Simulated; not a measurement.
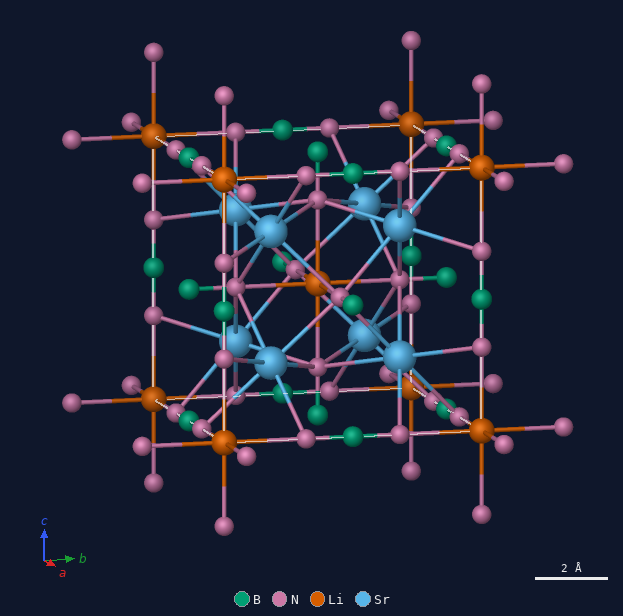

The structure above is drawn in ball-and-stick style and viewed slightly off an axis. One conventional unit cell is outlined, and atoms on its boundary appear in each equivalent place. Some atoms of the next cells are drawn as well. Cell: a = 7.51 Å, b = 7.51 Å, c = 7.51 Å, α = 90.00°, β = 90.00°, γ = 90.00°.

The geometry is that of a structure as deposited in the Crystallography Open Database, scaled to 102.4 % of the listed volume, without relaxation. It was the input of a calculation with the program.

Q: Summary of the structure:

A: Chemical formula Sr4LiB3N6. The lattice is body-centred cubic and the space group Im-3m (No. 229). Cell content 8 Sr, 2 Li, 6 B, 12 N; Z = 2. The neighbours of B are two N in a linear arrangement at about 1.4 Å. N is surrounded by four Sr, one B and one Li in a distorted octahedral arrangement (about 2.7 Å to Sr, 1.4 Å to B, 2.4 Å to Li). Li is coordinated by six N in an octahedral arrangement at about 2.4 Å. The coordination shell of Sr holds six N in a distorted octahedral arrangement at about 2.7 Å. With all bonds counted the structure is a three-dimensional framework. Leaving out the bonds to Li and Sr, what remains is separate BN2 groups.

The calculation used an electronic-structure code, DFT, PAW plane waves, r2SCAN, with wavefunction cutoff 500 eV, k-points about 0.24 Å⁻¹ apart, Gaussian smearing of 0.02 eV, no spin polarisation.

Q: Classify it as metallic or gapped, with the value.

A: A semiconductor at this level, with a gap of 2.57 eV on the k-mesh.

Q: What does a Bader analysis give?

A: Sr +1.55 e; Li +0.91 e; B +2.04 e; N -2.21 e.

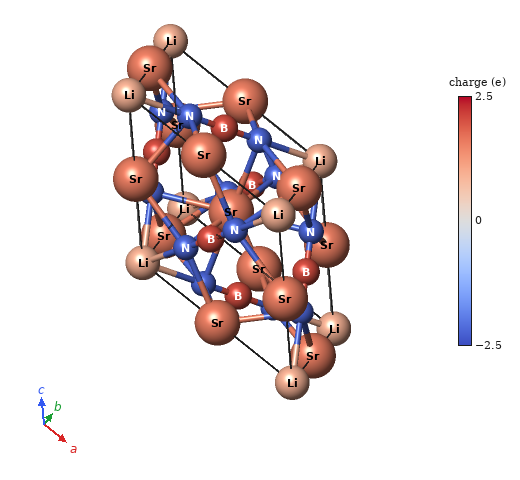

The atoms coloured by those charges. The run's cell of 14 atoms is drawn, so axes and origin can differ from the first picture.

Q: Is the structure in equilibrium?

A: No. The largest force is 1.25 eV/Å, on N. The pressure is -4.0 GPa, so the cell would contract.

Time and hardware: the run behind this (14 atoms in its input) needed 2.5 min on one thread (processor not recorded). The program was a development build.
